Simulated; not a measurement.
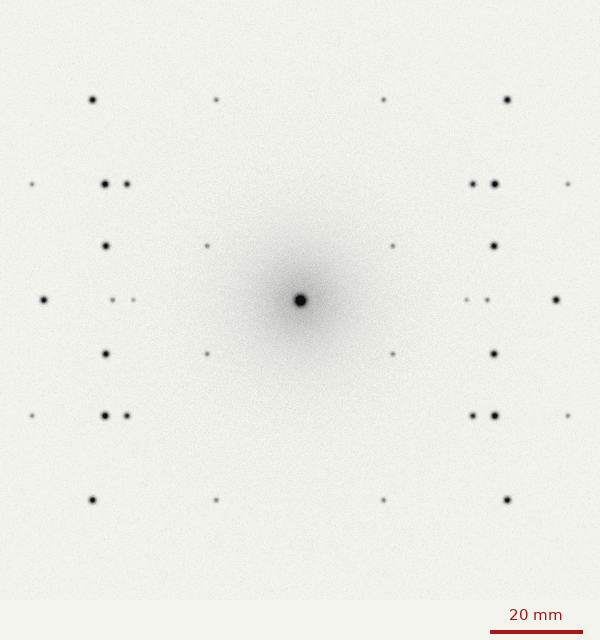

Simulated X-ray rotation photograph: Fe Kα radiation (λ = 1.9373 Å), cylindrical film of radius 57.3 mm unrolled, rotation axis vertical and normal to the beam, kinematic intensities without Lorentz or polarisation factors, the film spanning ±63° about the beam; spots down to d = 1.89 Å.

Measure the layer lines and find the identity period along the axis.

The first layer line lies 11.9 mm from the equator, so tan ν = 0.207, sin ν = 0.203 and the period is λ/sin ν = 9.55 Å. Further lines follow at 25.4, 44.0 mm.

The crystal is ThB₂Ru₃, space group P6/mmm (No. 191), a = 5.51 Å, c = 3.08 Å (hexagonal axes). Structure: the end point of a relaxation with DFT, PAW plane waves, r2scan, spin-orbit.

About which axis was it rotated?

About [210] (or an equivalent direction), whose length in the conventional cell is 9.547 Å.

Run time: the run behind this (6 atoms in its input) took 11 min of wall time on 2 threads (processor not recorded). The command was `dft run input.yaml --threads 2 --pin off --max-ram 3584MiB --backend cpu --events-out ev --progress --plain --runs-dir out`. The program was a development build.
